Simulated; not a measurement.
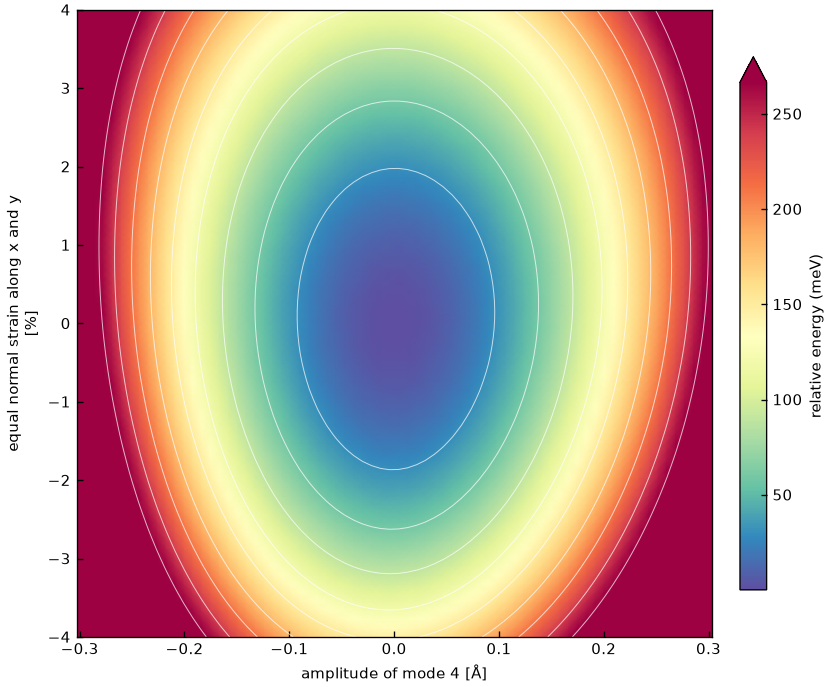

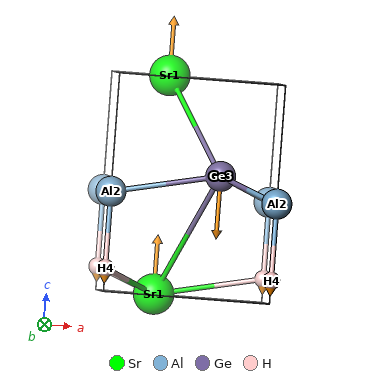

Energy landscape of SrAlGeH (P3m1, No. 156; 4 atoms in the cell). The energy is mapped over a normal mode and a strain (zone-centre modes of the 4-atom cell of this scan) (x along [1 0 0], y along [1 2 0], z along [0 0 1] of the conventional cell). First axis: amplitude of mode 4 (116 cm⁻¹), largest displacement in the unstrained cell. Second axis: equal normal strain along x and y. Nothing is relaxed (the pattern is fixed in fractional coordinates). The grid has 5 × 5 points. Points are written as (first, second). Energies: meV per cell, counted from the lowest grid point. Theory: DFT PBE, scalar-relativistic, plane waves, PAW. Settings: cutoff 520 eV, k-mesh 9×9×6 in the order of the run's cell vectors, gaussian smearing 0.05 eV, no spin polarisation.

Drawn: a smooth colour map with a few white contour lines, one colour for all values above the top of the scale. Between grid points the surface is interpolated. The second picture is the structure at the lowest point

**Where are the wells?**

The lowest grid point is at (0.000 Å, 0 %). It is the only kind of minimum in the scanned range. The highest grid point, (−0.303 Å, −4 %), lies 540 meV above the lowest. The gap on the k-mesh is 0.7 eV at the lowest point and runs from 0.5 to 1.1 eV over the map.

The input of one point:

```yaml
crystal:
  lattice:
    - [4.2682298868, 0.0, 0.0]
    - [-2.1341149434, 3.6963955112, 0.0]
    - [0.0, 0.0, 4.9834088441]
  atoms:
    - { symbol: Sr, position: [0.3333333333, 0.6666666667, 0.0019631131] }
    - { symbol: Al, position: [0.0, 0.0, 0.4578494666] }
    - { symbol: Ge, position: [0.6666666667, 0.3333333333, 0.5625038022] }
    - { symbol: H, position: [0.0, 0.0, 0.1068816181] }
basis:
  ecutwfc: 520.0
kpoints:
  mp_grid: { grid: [9, 9, 6] }
hamiltonian:
  xc: pbe
scf:
  occupations: { method: gaussian, width: 0.05 }
output:
  forces: true
  stress: true
  eigenvalues: true
  write_density: true
  write_potential: true
  elf: true
  volumetric_format: npy
```

The whole map (25 points run) took 5.8 min on 1 thread of Arm Neoverse V1, with other jobs on the host.
